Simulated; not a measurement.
Band-structure calculation of InP

System: InP (P6₃mc, 4 atoms in the cell).
Method: DFT, r2SCAN, plane waves, PAW, no spin polarisation.

The structure derives from a Materials Project entry. The geometry comes from this level: r2SCAN.

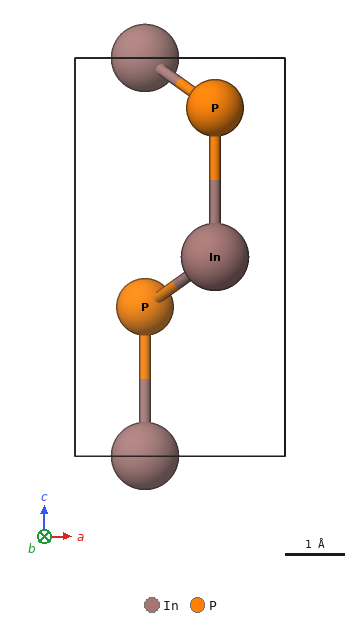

**Figure 1.** The structure as given in the input (ball-and-stick view of the cell of the calculation, along the b axis).

**Results in brief**

```csv
quantity,value
outcome,converged
space group (tolerance 0.01 Å),P6₃mc (186)
electrons treated,36
free energy,−12743.4593 eV
Fermi energy,6.563 eV
gap on the k-point mesh,1.10 eV
pressure,−0.03 GPa
largest force (length of the vector),0.003 eV/Å
hardware,"2 threads of Arm Neoverse V2, 24 GiB of memory available, shared host"
wall time,17 s (CPU time 34 s)
peak memory,0.56 GiB
```

**Input**
```yaml
crystal:
  lattice:
    - [4.1703661326, 0.0, 0.0]
    - [-2.0851830663, 3.6116430139, 0.0]
    - [0.0, 0.0, 6.8447261445]
  atoms:
    - { symbol: In, position: [0.6666666667, 0.3333333333, 0.5002426647] }
    - { symbol: In, position: [0.3333333333, 0.6666666667, 0.0002426647] }
    - { symbol: P, position: [0.6666666667, 0.3333333333, 0.8747583353] }
    - { symbol: P, position: [0.3333333333, 0.6666666667, 0.3747583353] }
kpoints:
  mp_grid: { grid: [12, 12, 4] }
  band_path:
    path:
      - [0.0, 0.0, 0.0]
      - [0.5, 0.0, 0.0]
      - [0.3333333333, 0.3333333333, 0.0]
      - [0.0, 0.0, 0.5]
      - [0.5, 0.0, 0.5]
      - [0.3333333333, 0.3333333333, 0.5]
    npoints: 1
hamiltonian:
  xc: r2scan
scf:
  occupations: { method: fixed }
  n_extra_bands: 5
output:
  forces: true
  stress: true
  eigenvalues: true
  write_density: true
  write_potential: true
  elf: true
  volumetric_format: npy
```

Run as:
```bash
dft run input.yaml --threads 2 --pin off --max-ram 2211MiB --backend cpu --events-out ev --progress --plain --runs-dir out
```

**The program's output**
```
scf.n_extra_bands = 5 over 18 filled bands (N_el = 36.0): the run solves 23 bands
Engine: dft, aarch64-unknown-linux-gnu
Pseudopotentials: kind: paw
Pseudopotential: In, paw, valence charge 13, recommended cutoff 500 eV (meta_gga), In.paw
Pseudopotential: P, paw, valence charge 5, recommended cutoff 500 eV (meta_gga), P.paw
Functional definition: r2SCAN
  parameter k0 = 0.174
  parameter k1 = 0.065
  parameter a1 = 4.9479
  exchange = r2scan_x(k0 = k0, k1 = k1, a1 = a1)
  correlation = r2scan_c
Crystal: 4 atoms, lattice volume = 103.094 Å³
Basis set: ecut = 500 eV, 2623 PW (Γ), exchange–correlation on 128×128×200 points (64 copies of the dense FFT grid, shifted against one another)
Bands: 23, of which v1, the nominal top of the filled ones, is band 18 counted from 1 (17 counted from 0)
Symmetry: 12 space group operations
Space group: P63mc (ITA 186), of the structure as read, at distance tolerance 4.7e-5 Å
k-points: 57 of 576 (time reversal used)
Non-local potential: In, projectors of the file, l = 0: 2, l = 1: 2, l = 2: 2, l = 3: 2
Non-local potential: P, projectors of the file, l = 0: 2, l = 1: 2, l = 2: 2
PAW form: soft (Blöchl's): semilocal exchange-correlation on the pseudo side does not see the compensation charge
PAW frozen core: In, regenerated for the run's functional (the file was generated under x = pbe(κ = 0.804, μ = 0.2195149727645171), c = pbe(β = 0.06672455060314922))
PAW frozen core: P, regenerated for the run's functional (the file was generated under x = pbe(κ = 0.804, μ = 0.2195149727645171), c = pbe(β = 0.06672455060314922))
PAW one-centre angular grid: In, 590 points (default); XC on 289 of its mesh's 2783 points in the sphere
PAW one-centre angular grid: P, 302 points (default); XC on 160 Gauss nodes
Initial density: superposition of atomic densities (neutral atoms: chi_scale 0, normalization atom), corrected by the library's trained network
Initial wavefunctions: pseudopotential atomic-orbital guess
Functional: x = r2scan, c = r2scan; τ floored in thin density (d = 2e-4 eV/Å³)
SCF iter   1: F=—  HF=-12743.446445 eV  |F-HF|=—  |Δ(HF+E_count)|=         —  Δρ=6.78e-3  dr2=3.61e-2  dr2_τ=2.07e-2  ethr=1.77e-3  ⟨swp⟩=5.3  Hψ=5827  notcnv=0  defer=168
preconditioner: auto → Resta (q_TF=auto, 2.289 Å⁻¹)  ε∞=3.3  [insulator: Δε(μ)=1.037 eV  Ē_g=14.360 eV  n_scr=22 (ndim 8)  ℏωp=21.9 eV  f_vac=0.035  ε∞_Penn≈3.3]
SCF iter   2: F=—  HF=-12743.458833 eV  |F-HF|=—  |Δ(HF+E_count)|=   1.24e-2  Δρ=2.47e-3  dr2=3.87e-3  dr2_τ=2.06e-4  ethr=1.00e-4  ⟨swp⟩=2.8  Hψ=2945  notcnv=0  defer=169
SCF iter   3: F=—  HF=-12743.459132 eV  |F-HF|=—  |Δ(HF+E_count)|=   2.99e-4  Δρ=9.07e-4  dr2=6.53e-4  dr2_τ=1.46e-5  ethr=1.07e-5  ⟨swp⟩=2.7  Hψ=2023  notcnv=0  defer=169
SCF iter   4: F=—  HF=-12743.459284 eV  |F-HF|=—  |Δ(HF+E_count)|=   1.52e-4  Δρ=1.10e-4  dr2=1.77e-5  dr2_τ=4.74e-7  ethr=1.81e-6  ⟨swp⟩=2.7  Hψ=1952  notcnv=0  defer=168
SCF iter   5: F=—  HF=-12743.459293 eV  |F-HF|=—  |Δ(HF+E_count)|=   8.78e-6  Δρ=2.66e-5  dr2=6.12e-7  dr2_τ=1.38e-8  ethr=4.93e-8  ⟨swp⟩=2.0  Hψ=2279  notcnv=0  defer=165
SCF iter   6: F=-12743.459293 eV  HF=-12743.459293 eV  |F-HF|=2.54e-9  |Δ(HF+E_count)|=   5.46e-8  Δρ=5.30e-6  dr2=4.12e-8  dr2_τ=2.57e-9  ethr=2.78e-10  ⟨swp⟩=17.4  Hψ=12346  notcnv=0
SCF 1 converged in 6 iterations: F = -12743.459293 eV  dr2 = 4.12e-8
  greatest PAW one-centre occupation: 0.981 electrons in one spin orbital (limit 2), on the In atom at site 0 (counted from 0), in its partial waves of l = 2
```

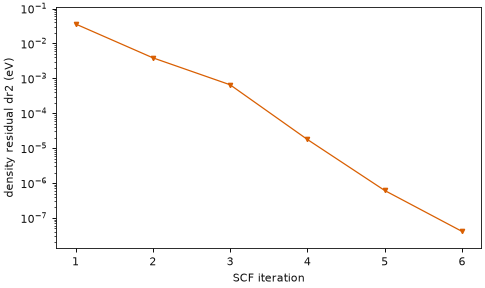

**Figure 2.** Convergence of the self-consistent field: density residual dr2 against the SCF iteration. The residual falls at every step.

```
NSCF: frozen V_eff on 6 k-points
SCF converged after 6 iterations
Free energy (F): -12743.459293 eV
Harris-Foulkes:  -12743.459293 eV  (|F-HF|=2.54e-9)
Internal energy: -12743.459293 eV  (E = F + TS)
E sigma→0 (E₀):  -12743.459293 eV
Fermi energy:    6.563258 eV
--- Per-component energies (eV) ---
  E_band       = -132.161084
  E_kinetic    = 625.371404
  E_local      = -2832.990643  (includes V_loc(G=0)·N_el)
  E_nonlocal   = 803.068894
  E_hartree    = 1119.350917
  E_xc         = -517.493332
  E_vxc        = -341.751299  (∫ρ·V_xc dr)
  E_paw        = -9522.849917  (= ΣΔE_a)
  E_vpaw       = -644.962945  (= ΣTr[D̂ρ^β])
  E_aug_tail   = 0.000017  (compensation charges beyond the density's cutoff)
  E_vtau       = 20.406433  (kinetic-family band-sum trace: ∫τ·v_τ [+ j·A + Jᵃ·Aᵃ] dr)
  E_ewald      = -2419.666040
  E_core_change = 1.749407  (= ΣΔE_core)
  E_smearing   = -0.000000  (= −TS)
  E_closure    = 0.000000  (closes the sum)
  Σ components = -12743.459293   (vs F -12743.459293, Δ=0.00e0)
--- Forces (eV/Å), atoms counted from 1 ---
  atom   1  In     0.00000000    -0.00000000    -0.00296705
  atom   2  In     0.00000000     0.00000000    -0.00296705
  atom   3  P      0.00000000    -0.00000000     0.00295488
  atom   4  P      0.00000000     0.00000000     0.00295488
  max |Σ_I F_I| component: 2.43e-5 eV/Å
--- Stress (GPa, compression-positive) ---
       -0.051901       0.000000      -0.000000
        0.000000      -0.051901       0.000000
       -0.000000       0.000000       0.001314
  P = ⅓ Tr σ = -0.0342 GPa (-0.342 kbar)
--- Band table (eV; the first three rows and the last of 57) ---
  k-point 0: bands = ["-8.2651", "-8.1434", "-8.1367", "-8.1367", "-8.1133", "-8.1133", "-8.0034", "-8.0034", "-7.9710", "-7.9710", "-5.3228", "-3.5943", "0.7588", "5.5258", "5.5258", "6.4557", "6.5633", "6.5633", "7.6590", "8.1110", "10.8435", "10.8435", "11.1507"]
  k-point 1: bands = ["-8.2479", "-8.1620", "-8.1339", "-8.1339", "-8.1174", "-8.1174", "-7.9980", "-7.9980", "-7.9751", "-7.9751", "-5.1431", "-3.9710", "1.4583", "4.9761", "5.6551", "5.6551", "6.3827", "6.3827", "8.2764", "8.6931", "11.0020", "11.0020", "11.0338"]
  k-point 2: bands = ["-8.2056", "-8.2056", "-8.1263", "-8.1263", "-8.1263", "-8.1263", "-7.9859", "-7.9859", "-7.9859", "-7.9859", "-4.6405", "-4.6405", "3.0589", "3.0589", "5.9942", "5.9942", "5.9942", "5.9942", "8.7017", "8.7017", "11.4502", "11.4502", "11.4502"]
  k-point 56: bands = ["-8.2894", "-8.2894", "-8.0803", "-8.0803", "-8.0750", "-8.0750", "-7.9918", "-7.9918", "-7.9888", "-7.9888", "-3.0705", "-3.0705", "0.8457", "0.8457", "3.2961", "3.2961", "5.0860", "5.0860", "9.4252", "9.4252", "11.5133", "11.5133", "12.5518"]
```

**File bands.tsv**
```
# k_distance	band_0	band_1	band_2	band_3	band_4	band_5	band_6	band_7	band_8	band_9	band_10	band_11	band_12	band_13	band_14	band_15	band_16	band_17	band_18	band_19	band_20	band_21	band_22
# fermi_ev = 6.563258
# lock_threshold_ev = 1e-6
# [0, 0, 0] at k_distance = 0.000000
# [0.5, 0, 0] at k_distance = 0.869851
# [0.3333333333, 0.3333333333, 0] at k_distance = 1.372060
# [0, 0, 0.5] at k_distance = 2.476378
# [0.5, 0, 0.5] at k_distance = 3.346230
# [0.3333333333, 0.3333333333, 0.5] at k_distance = 3.848438
# levels_relative_to = fermi_ev
# free_energy_ev = -12743.459293
# largest_residual_norms_ev = 4.095e-4 4.553e-4 4.202e-4 4.831e-4 4.594e-4 4.851e-4 4.057e-4 3.881e-4 3.679e-4 3.848e-4 1.726e-3 1.187e-3 2.111e-3 2.611e-3 2.756e-3 2.366e-3 2.587e-3 2.898e-3 2.009e-3 2.410e-3 2.191e-3 1.881e-3 2.561e-3
0.000000	-14.828367	-14.706632	-14.699920	-14.699920	-14.676599	-14.676599	-14.566635	-14.566635	-14.534259	-14.534259	-11.886050	-10.157590	-5.804484	-1.037472	-1.037472	-0.107585	0.000000	0.000000	1.095731	1.547750	4.280208	4.280208	4.587462
0.869851	-14.886963	-14.831562	-14.665847	-14.663222	-14.616378	-14.610704	-14.587883	-14.563751	-14.541549	-14.517122	-10.209649	-9.493448	-5.827420	-4.931311	-3.515915	-2.358335	-1.955760	-1.013297	2.116675	2.874361	3.923942	5.102651	5.998726
1.372060	-14.855519	-14.855519	-14.675106	-14.629949	-14.629949	-14.624944	-14.563910	-14.559567	-14.559567	-14.531883	-9.667064	-9.667064	-5.291400	-5.291400	-3.926417	-2.566841	-2.566841	-2.334692	2.831654	4.625379	4.625379	6.640742	6.661549
2.476378	-14.768892	-14.768892	-14.689604	-14.689604	-14.689604	-14.689604	-14.549194	-14.549194	-14.549194	-14.549194	-11.203779	-11.203779	-3.504388	-3.504388	-0.569083	-0.569083	-0.569083	-0.569083	2.138408	2.138408	4.886939	4.886939	4.886939
3.346230	-14.858480	-14.858480	-14.648649	-14.648649	-14.637078	-14.637078	-14.564235	-14.564235	-14.532446	-14.532446	-9.864335	-9.864335	-5.753227	-5.753227	-1.828257	-1.828257	-1.776078	-1.776078	2.048015	2.048015	3.620006	3.620006	6.995892
3.848438	-14.852655	-14.852655	-14.643544	-14.643544	-14.638254	-14.638254	-14.555058	-14.555058	-14.552074	-14.552074	-9.633735	-9.633734	-5.717510	-5.717510	-3.267198	-3.267198	-1.477239	-1.477239	2.861897	2.861897	4.950051	4.950051	5.988524
```

**File rho_z.tsv**
```
# z_ang	rho[e/angstrom^3]
# format = dft-planar-average/11
# lattice	4.170366133	0.000000000	0.000000000
# lattice	-2.085183066	3.611643014	0.000000000
# lattice	0.000000000	0.000000000	6.844726145
# sites	4
# site	49	2.085183066	1.203881005	3.424024046
# site	49	0.000000000	2.407762009	0.001660973
# site	15	2.085183066	1.203881005	5.987481248
# site	15	0.000000000	2.407762009	2.565118175
0.000000	8.831923e-1
0.136895	8.056742e-1
0.273789	6.553072e-1
0.410684	4.792783e-1
0.547578	3.212749e-1
0.684473	2.060073e-1
0.821367	1.367442e-1
0.958262	1.019305e-1
1.095156	8.735805e-2
1.232051	8.450249e-2
1.368945	8.982487e-2
1.505840	1.019828e-1
1.642734	1.205335e-1
1.779629	1.442077e-1
1.916523	1.696868e-1
2.053418	1.929155e-1
2.190312	2.129838e-1
2.327207	2.343659e-1
2.464101	2.641413e-1
2.600996	3.102982e-1
2.737890	3.831247e-1
2.874785	4.902180e-1
3.011680	6.257762e-1
3.148574	7.643662e-1
3.285469	8.641681e-1
3.422363	8.831923e-1
3.559258	8.056742e-1
3.696152	6.553072e-1
3.833047	4.792783e-1
3.969941	3.212749e-1
4.106836	2.060073e-1
4.243730	1.367442e-1
4.380625	1.019305e-1
4.517519	8.735805e-2
4.654414	8.450249e-2
4.791308	8.982487e-2
4.928203	1.019828e-1
5.065097	1.205335e-1
5.201992	1.442077e-1
5.338886	1.696868e-1
5.475781	1.929155e-1
5.612675	2.129838e-1
5.749570	2.343659e-1
5.886464	2.641413e-1
6.023359	3.102982e-1
6.160254	3.831247e-1
6.297148	4.902180e-1
6.434043	6.257762e-1
6.570937	7.643662e-1
6.707832	8.641681e-1
```

**File v_z.tsv**
```
# z_ang	v_es[eV]	v_tot[eV]
# format = dft-planar-average/11
# xc	r2scan
# density_cutoff_ev	2000
# datasets	In=:simpson_from_first_knot:soft:shift=0	P=:simpson_from_first_knot:soft:shift=0
# lattice	4.170366133	0.000000000	0.000000000
# lattice	-2.085183066	3.611643014	0.000000000
# lattice	0.000000000	0.000000000	6.844726145
# sites	4
# site	49	2.085183066	1.203881005	3.424024046
# site	49	0.000000000	2.407762009	0.001660973
# site	15	2.085183066	1.203881005	5.987481248
# site	15	0.000000000	2.407762009	2.565118175
0.000000	-5.740235e-1	-1.330359e1
0.136895	1.909354e-1	-1.197648e1
0.273789	1.088024e0	-1.030949e1
0.410684	2.225513e0	-8.188368e0
0.547578	3.614100e0	-5.612567e0
0.684473	5.176193e0	-2.851824e0
0.821367	6.735007e0	-4.490581e-1
0.958262	8.036067e0	1.169723e0
1.095156	8.900998e0	2.124615e0
1.232051	9.400045e0	2.718303e0
1.368945	9.609632e0	2.831583e0
1.505840	9.511691e0	2.432040e0
1.642734	9.075562e0	1.692553e0
1.779629	8.177982e0	2.838274e-1
1.916523	6.706201e0	-1.747824e0
2.053418	4.803414e0	-4.194307e0
2.190312	2.800527e0	-6.751027e0
2.327207	9.999939e-1	-9.138719e0
2.464101	-5.304372e-1	-1.123763e1
2.600996	-1.852773e0	-1.313895e1
2.737890	-2.826075e0	-1.468753e1
2.874785	-3.238649e0	-1.561457e1
3.011680	-3.015900e0	-1.585183e1
3.148574	-2.301026e0	-1.539611e1
3.285469	-1.400056e0	-1.447417e1
3.422363	-5.740235e-1	-1.330359e1
3.559258	1.909354e-1	-1.197648e1
3.696152	1.088024e0	-1.030949e1
3.833047	2.225513e0	-8.188368e0
3.969941	3.614100e0	-5.612567e0
4.106836	5.176193e0	-2.851824e0
4.243730	6.735007e0	-4.490581e-1
4.380625	8.036067e0	1.169723e0
4.517519	8.900998e0	2.124615e0
4.654414	9.400045e0	2.718303e0
4.791308	9.609632e0	2.831583e0
4.928203	9.511691e0	2.432040e0
5.065097	9.075562e0	1.692553e0
5.201992	8.177982e0	2.838274e-1
5.338886	6.706201e0	-1.747824e0
5.475781	4.803414e0	-4.194307e0
5.612675	2.800527e0	-6.751027e0
5.749570	9.999939e-1	-9.138719e0
5.886464	-5.304372e-1	-1.123763e1
6.023359	-1.852773e0	-1.313895e1
6.160254	-2.826075e0	-1.468753e1
6.297148	-3.238649e0	-1.561457e1
6.434043	-3.015900e0	-1.585183e1
6.570937	-2.301026e0	-1.539611e1
6.707832	-1.400056e0	-1.447417e1
```

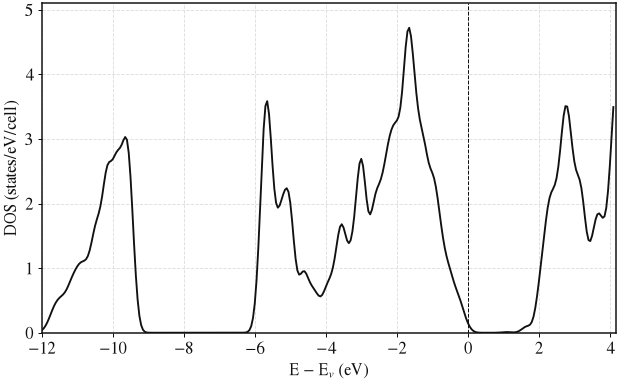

**Figure 3.** Density of states (the curve is built from the levels of the k mesh with Gaussians 0.3 eV wide, which also blur the band edges), with energies from the valence-band top. There is a gap of 1.10 eV on the k-point mesh. Small ripples come from the finite k-point mesh.

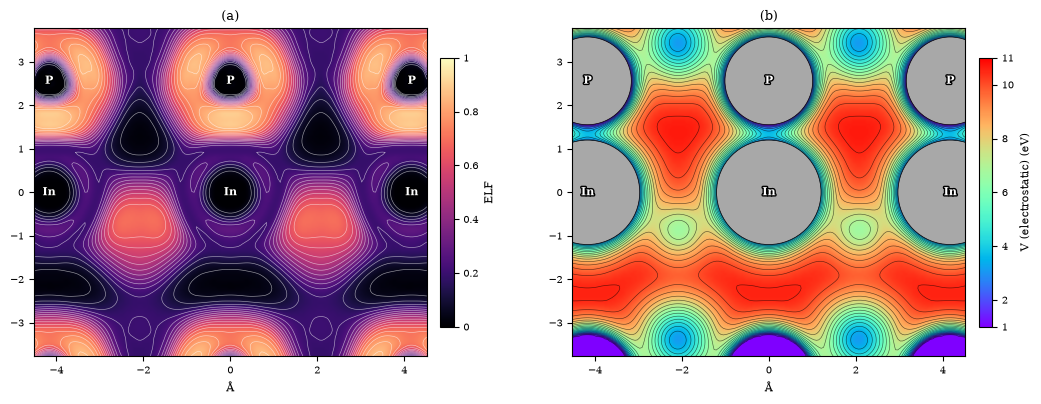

**Figure 4.** (a) ELF; (b) electrostatic potential energy of an electron on the (100) plane of the conventional cell. Grey discs, where drawn, cover atomic cores. The section cuts through In and P sites. In–P (2.56 Å): the ELF is about 0.55 at the midpoint. Outside the cores the potential energy rises away from the atoms and is highest about 2.4 Å from the nearest atoms; outside the discs it spans about 9 eV, and its zero is arbitrary. In a PAW calculation such maps are meaningful between the atoms, not at the nuclei.

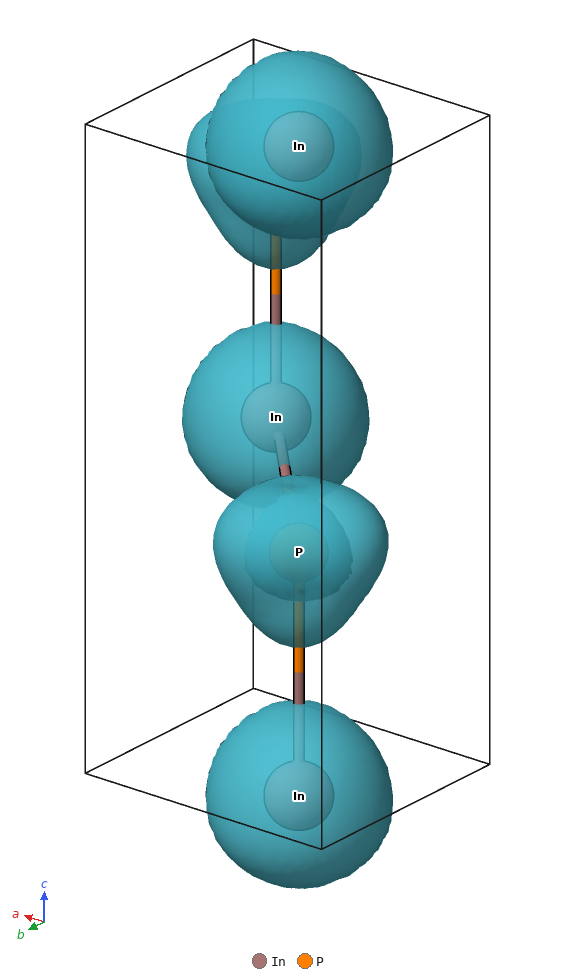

**Figure 5.** Isosurface of the valence charge density (pseudo) at 0.6 e/Å³ (cyan), seen at an oblique angle. Sticks mark near contacts. The outline is the cell set on symmetry axes. At this value the density breaks into separate islands; it holds about 60 % of the electrons treated as valence (semicore included). It is pinched off along the In–P (2.56 Å) contacts. On the grid the lowest density along these lines, outside the cores, is 0.44 e/Å³ (In–P, 2.56 Å).
